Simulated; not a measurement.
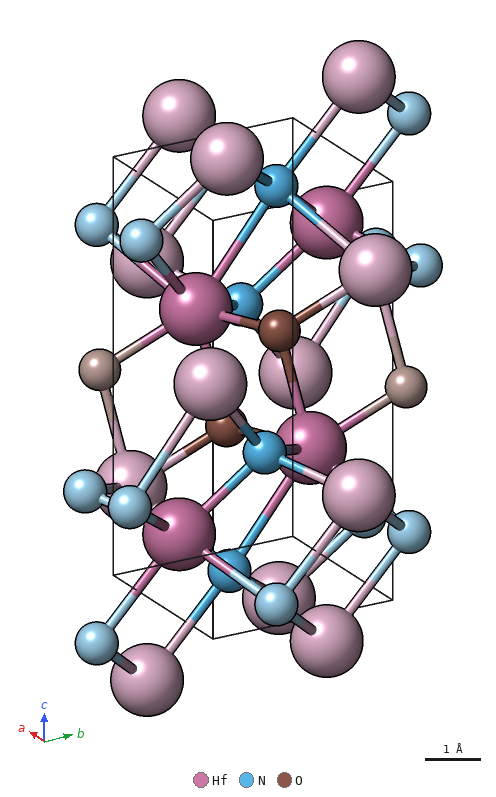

A ball-and-stick rendering, viewed from a general direction. The frame is the conventional unit cell; atoms at its boundary are shown with their periodic copies. Atoms just outside the outline that bond to atoms inside are added, in fainter colours.

Hf2N2O, space group P2_1/m (No. 11), a = 4.47 Å, b = 3.60 Å, c = 8.68 Å, α = 90.00°, β = 100.84°, γ = 90.00°.

Run with DFT r2SCAN, scalar-relativistic, plane waves, PAW and these settings: a cutoff energy of 500 eV, k-points about 0.22 Å⁻¹ apart, Gaussian smearing of 0.05 eV, no spin polarisation.

Question: How large a gap does the method give, if there is one?

Answer: A semiconductor at this level, with a gap of 1.67 eV on the k-mesh (the true edges may lie between mesh points, so the gap can be somewhat smaller).

Question: What is the pressure at this volume?

Answer: The computed pressure is -20.9 GPa (stretched: it would shrink). The stress isn't hydrostatic: its largest component is 26.9 GPa in size.

Origin of the cell: a structure listed in the Materials Project. The cell was then strained or its atoms displaced on purpose. The program was used for an electronic-structure calculation on it.

At this level of theory the run's own cell isn't at rest (stretched, at -21 GPa and forces up to 1.1 eV/Å), so its distances can differ from those at equilibrium, the more so the softer the solid.

Time and hardware: the r2SCAN single point behind this (10 atoms in its input) took 36 s (wall time) on 2 threads of Intel Xeon 6975P-C (Granite Rapids), with a peak memory of 1.3 GiB. Command: `dft run input.yaml --threads 2 --pin off --max-ram 5120MiB --backend cpu --events-out ev --progress --plain --runs-dir out`. The host was shared, and the program was a development build.
